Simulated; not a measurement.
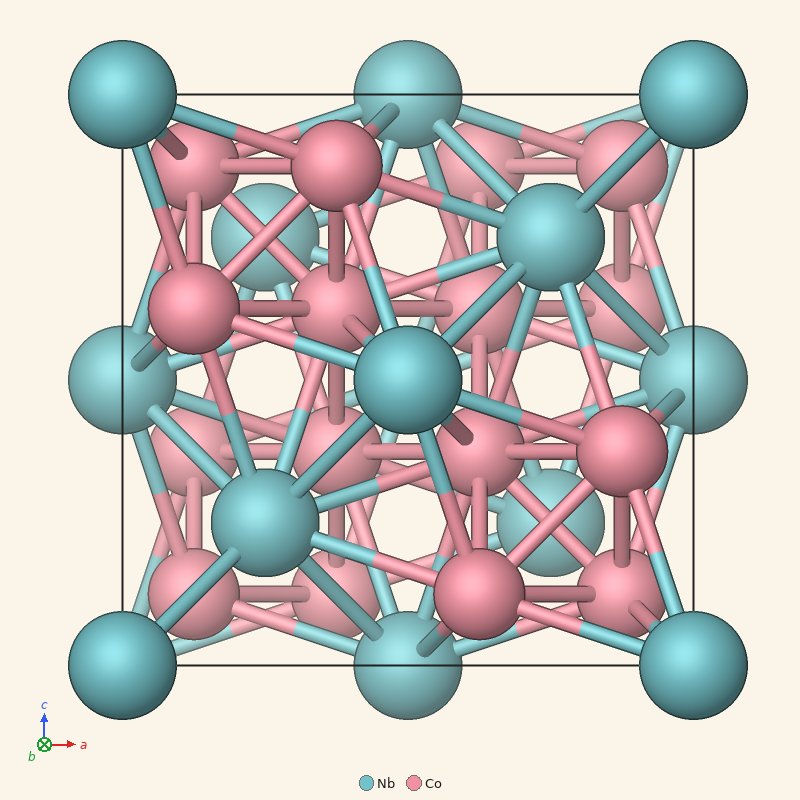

Ball-and-stick representation of a periodic structure, projected along the b axis. The conventional unit cell is drawn as a box.

The lattice constants are a = 6.774 Å, b = 6.774 Å, c = 6.774 Å, α = 90.00°, β = 90.00°, γ = 90.00°.

Bonds shown: Co–Co up to 2.68 Å, Co–Nb up to 3.15 Å, Nb–Nb up to 3.22 Å (cut-off distances).

The composition is NbCo₂.

Give the crystal system and centring.

Answer. Face-centred cubic.

How many neighbours does Co have, and of what kind?

Answer. Six Nb and six Co (about 2.8 Å to Nb, 2.4 Å to Co).

What extended units do the bonds make?

Answer. The bonds build a three-dimensional framework.

The model was built from a structure as deposited in the Crystallography Open Database. Earlier steps of the study may have refined or changed the cell and positions. It was the input of a calculation with the program.

At this level of theory the cell isn't at rest (stretched, at -13 GPa), so its distances can differ from those at equilibrium, the more so the softer the solid.

Time and hardware: the run behind this (6 atoms in its input) took 18 s of wall time on 2 threads (processor not recorded). The program was a development build.
